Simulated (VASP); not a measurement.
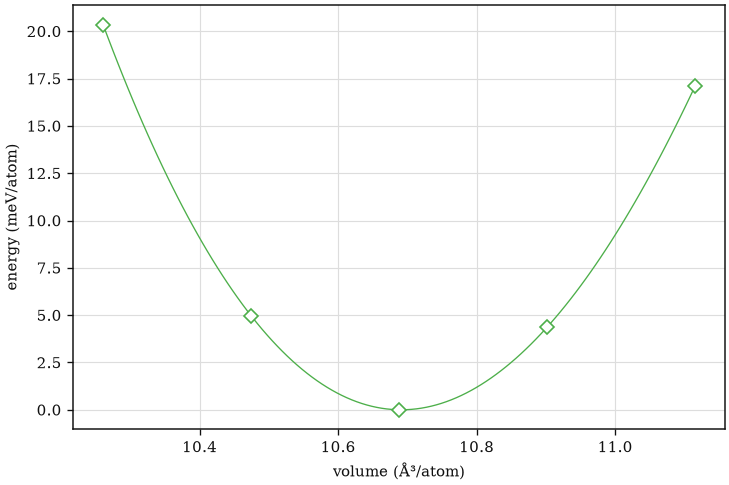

The plot gives the computed energy against volume for TaN, space group Fm-3m (No. 225).

Starting cell:
```
CELL_PARAMETERS angstrom
0.00000 2.20274 2.20274
2.20274 0.00000 2.20274
2.20274 2.20274 0.00000
ATOMIC_POSITIONS crystal
Ta 0.50000 0.50000 0.50000
N 0.00000 0.00000 0.00000
```

Calculation (VASP 6.6.1): plane-wave DFT, no spin polarisation; energies at scaled volumes of the given cell, shape and fractions fixed, counted from the fit's minimum, third-order Birch-Murnaghan fit. Level: r2SCAN.

k mesh 8×8×8; occupations Fermi–Dirac; smearing width 0.05 eV; potentials VASP PAW PBE potentials, recommended; wave cutoff 520 eV.

From this curve and the settings, what does the calculation give for the pressure at the same points?

The pressure falls from 15.54 GPa at volume 10.26 Å³/atom to −12.63 GPa at 11.12 Å³/atom, and changes sign near 10.69 Å³/atom.

```json
{"volume (Å³/atom)": "10.26", "pressure (GPa)": "15.54"}
{"volume (Å³/atom)": "10.47", "pressure (GPa)": "7.31"}
{"volume (Å³/atom)": "10.69", "pressure (GPa)": "-0.06"}
{"volume (Å³/atom)": "10.90", "pressure (GPa)": "-6.69"}
{"volume (Å³/atom)": "11.12", "pressure (GPa)": "-12.63"}
```

Run times: 6 timed runs behind this (r2SCAN equation of state; inputs of 2 atoms) needed 28 s to 2.5 min of wall time each (median 30 s), on one MPI rank of Intel Xeon Platinum 8488C (Sapphire Rapids). Launch command: `mpirun -np 1 vasp_std > vasp.out`. The hosts were shared, so the times are rough.
